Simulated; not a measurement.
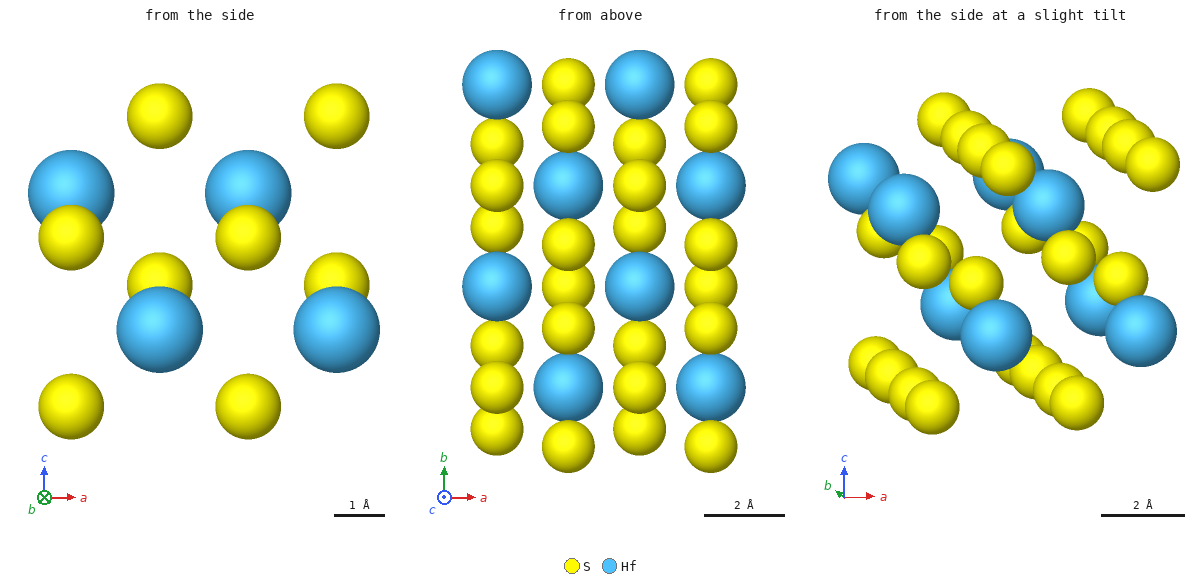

A spheres-only picture of a periodic slab, seen from the side, from above and from the side at a slight tilt. The surface normal points up in side views; the vacuum is left out. 2×2 cells are drawn in the plane, with atoms at the edges repeated.

The cell holds 2 Hf, 6 S. The slab was cut from bulk HfS3 (P2_1/m).

> Which elements lie outermost on each side?

The top face ends in S, the bottom face in S. The two faces are alike.

> What is the thickness of the slab?

About 6 Å from the lowest to the highest atom.

> What is the order of the atomic planes, starting from the top?

Six planes: S / Hf / S / S / Hf / S.

Method: DFT PBE+D3(BJ), scalar-relativistic, plane waves, PAW; E_cut = 420 eV, an 8×6×1 k-point grid, Gaussian smearing of 0.02 eV, no spin polarisation.

> At what depth below vacuum (top side) do the band edges lie?

The valence edge lies 5.91 eV below it (ionisation potential) and the conduction edge 4.84 eV (electron affinity). These are Kohn-Sham band edges, only estimates of the true removal and addition energies, and on cut faces they can belong to dangling-bond states in place of the bulk bands.

It goes back to a structure based on an entry of the Materials Project, from which, or from its relaxed cell, a slab was cut. Atoms and cell were optimised with DFT PBE+D3(BJ), scalar-relativistic, plane waves, PAW.

Time and hardware: a run of the PBE+D3(BJ) cell relaxation behind this (8 atoms in its input) took 3 min on 2 threads of Intel Xeon Platinum 8488C (Sapphire Rapids), with a peak memory of 1.2 GiB. Command: `dft run input.yaml --threads 2 --pin off --max-ram 5120MiB --backend cpu --events-out ev --progress --plain --runs-dir out`. The host was shared, so the time is rough. The program was a development build.
